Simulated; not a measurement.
LiMg: several calculations on one system

**1. Relaxation**

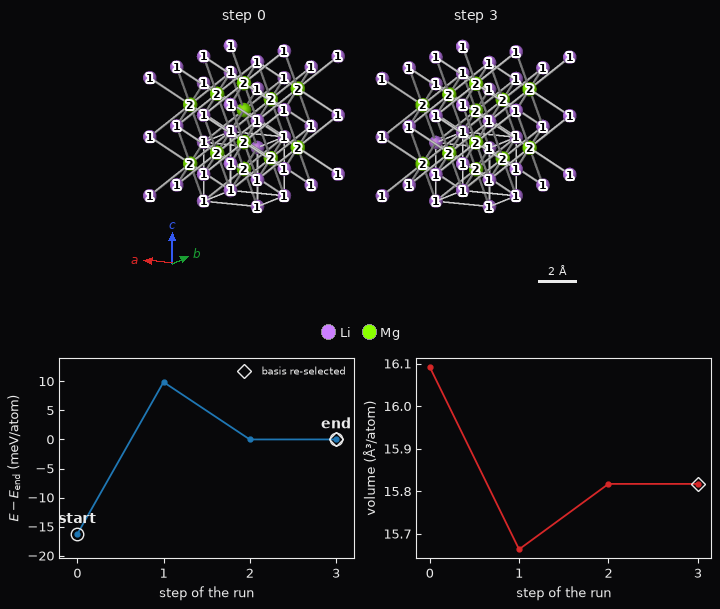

First and last geometry of a relaxation of a crystal of LiMg (set up in Pm-3m), with the history of the run. A ball-and-stick model of the cell of the calculation, repeated 2 × 3 × 2 with one cell outlined, seen from a free direction.

Case: relaxed at 10 GPa.

Level of theory: DFT PBE, scalar-relativistic, plane waves, PAW. (plane-wave cutoff 420 eV; k-point mesh 14 × 14 × 14; occupations gaussian; smearing width 0.1 eV; target pressure 10 GPa; no spin polarisation; cell and atoms relaxed; force threshold 0.008 eV/Å; at most 50 steps)

What do the curves and the structures tell?

It converged. Over 2 accepted moves (3 points after the start) the energy rises by 16.3 meV per atom. With the target pressure of 10 GPa, the enthalpy E + pV changes by −0.9 meV per atom. All forces vanish by symmetry, so only the cell relaxes. Pressure: 8.99 GPa at the start and 9.99 GPa at the end. The SCF was repeated once at an unchanged geometry on a basis and grid sized afresh for the cell, which shifted the energy by less than 0.05 meV per atom at most. The atoms keep their places relative to the cell (all moves are under 0.005 Å). The drawn cell changes as follows: a = b = c 3.181 → 3.163 Å (−0.6 %); the volume changes by −1.7 %. Among the contacts that change: Li1–Mg2 2.755 → 2.739 Å. The space group stays Pm-3m (No. 221). The run took of the order of 6 core-seconds on a shared host.

**2. Relaxation**

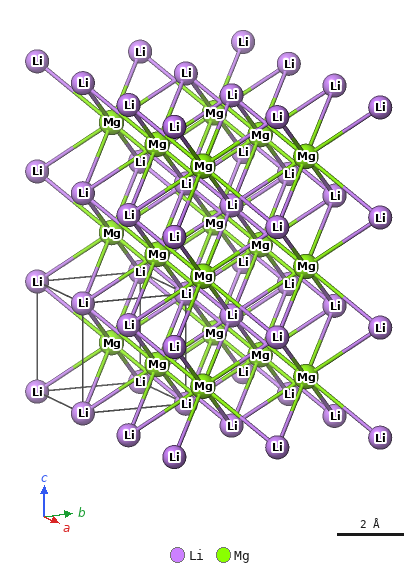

Starting structure of solid LiMg (set up in Pm-3m). A ball-and-stick model of the cell of the calculation, repeated 3 × 2 × 3 with one cell outlined, seen slightly off an axis.

Method: DFT PBE, scalar-relativistic, plane waves, PAW.

Input
```yaml
crystal:
  lattice:
    - [3.415326, 0.0, 0.0]
    - [0.0, 3.415326, 0.0]
    - [0.0, 0.0, 3.415326]
  atoms:
    - { symbol: Li, position: [0.0, 0.0, 0.0] }
    - { symbol: Mg, position: [0.5, 0.5, 0.5] }
basis:
  ecutwfc: 420
kpoints:
  mp_grid: { grid: [12, 12, 12] }
hamiltonian:
  xc: pbe
scf:
  occupations: { method: gaussian, width: 0.1 }
output:
  forces: true
  stress: true
  eigenvalues: true
relax:
  adjacent_minimum: "off"
  f_tol: 0.005
  max_steps: 80
  cell: { stress_tol: 0.05 }
```

> Where does the relaxation end?

Over 1 accepted move (2 points after the start) the energy falls by 0.3 meV per atom. All forces vanish by symmetry, so only the cell relaxes. Pressure: 0.38 GPa at the start and 0.01 GPa at the end. At 1 point the geometry stayed and the basis and grid were re-selected for the new cell (energy shift of less than 0.05 meV per atom at most each time). The atoms keep their places relative to the cell (all moves are under 0.005 Å). Cell: a = b = c 3.415 → 3.431 Å (+0.5 %). Volume +1.4 %. Near-neighbour distances that change, for instance: Li1–Mg2 2.958 → 2.972 Å. The space group stays Pm-3m (No. 221).

Step by step:

| step | E − E(0), meV/atom | pressure, GPa | volume, Å³/atom | note |
| --- | --- | --- | --- | --- |
| 0 | 0.00 | 0.38 | 19.919 |  |
| 1 | -0.34 | 0.01 | 20.199 |  |
| 2 | -0.34 | 0.01 | 20.199 | same geometry, new basis |

**3. Series**

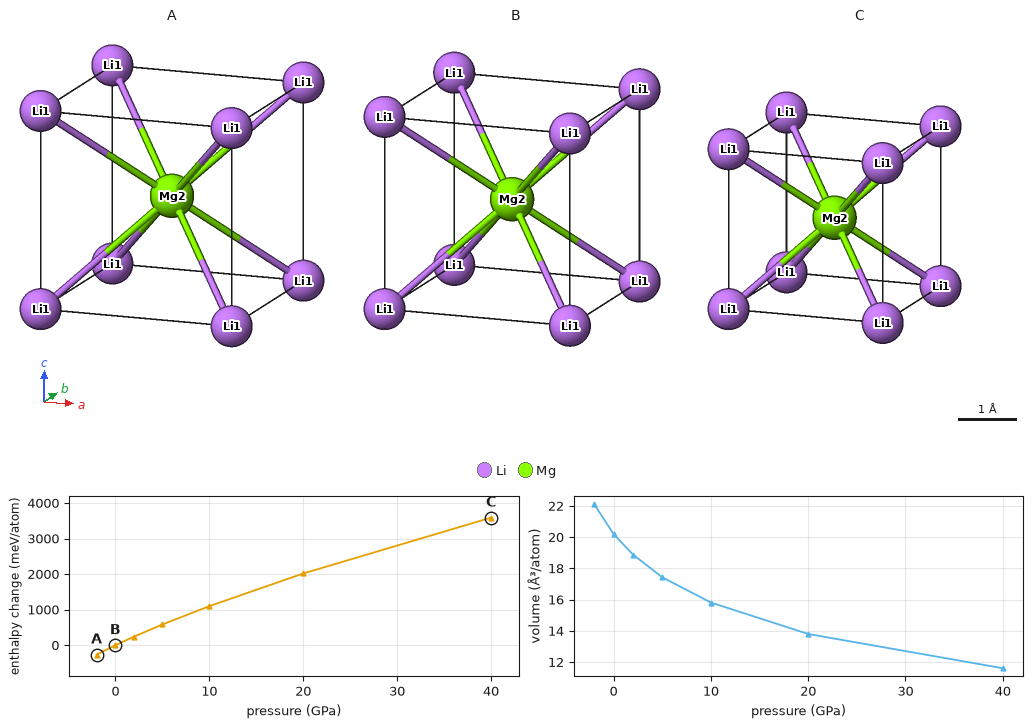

Members of a series of calculations on a crystal of LiMg (set up in Pm-3m), marked on the first curve. Style: ball-and-stick. Shown: the cell of the calculation, slightly off an axis.

Method: DFT PBE, scalar-relativistic, plane waves, PAW. Settings: plane-wave cutoff 420 eV; occupations gaussian; smearing width 0.1 eV; no spin polarisation. The k-mesh is chosen for each cell (12×12×12, 14×14×14).

### Describe the series.

The structure is relaxed at several pressures. A (pressure −2.0 GPa): enthalpy change −263 meV/atom, volume 22.13 Å³ per atom. B (pressure 0.0 GPa): enthalpy change 0.0 meV/atom, volume 20.20 Å³ per atom. C (pressure 40.0 GPa): enthalpy change 3588 meV/atom, volume 11.61 Å³ per atom. The rest compares A with C. The volume changes by −47.5 %, with a = b = c 3.537 → 2.853 Å (−19.3 %). Near-neighbour distances before and after: Li–Mg 3.063 → 2.471 Å.
